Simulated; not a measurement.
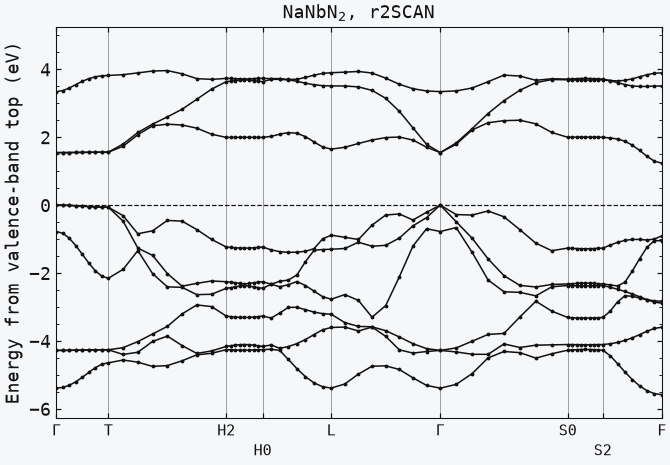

Band structure. Energies are counted from the top of the valence band. The path runs straight from each named point to the next.

> Which Bravais lattice do the labels of the path belong to?

A rhombohedral lattice: the path Γ–T–H2–H0–L–Γ–S0–S2–F runs through the special points of its Brillouin zone.

System: NaNbN$_{2}$, space group R-3m, 4 atoms in the cell; a = 5.93 Å, b = 5.93 Å, c = 5.93 Å, α = 30.75°, β = 30.75°, γ = 30.75°.

Level of theory: DFT, r2SCAN, all-electron PAW with datasets made for the crystal, scalar-relativistic, no spin polarisation, 11×11×11 k mesh, 360 eV cutoff.

> Read off the fundamental gap and say whether it is direct.

The bands leave a gap. The gap along this path is 1.24 eV and indirect, from the valence-band top at Γ to the conduction-band bottom at F; the smallest direct gap is 1.55 eV, at Γ.

> How many bands meet at the valence-band top?

Two bands meet at the valence-band top at Γ: it is doubly degenerate (spin aside).

> What are the direct gaps at H2, L and S0?

The direct gaps are 3.23 eV at H2, 2.53 eV at L and 3.26 eV at S0.

> How much do the top valence band and the lowest conduction band disperse along the path?

The top valence band spans 1.4 eV and the lowest conduction band 1.3 eV.

The atoms aren't at rest in this cell (largest force 0.5 eV/Å), so the relaxed material can differ.

The run behind this (4 atoms in its input) took 99 s of wall time on one thread of Arm Neoverse V1. Command: `dft run input.yaml --threads 1 --pin off --max-ram 4096MiB --backend cpu --events-out ev --progress --plain --runs-dir out`. The host was shared, so the time is rough. The program was a development build.
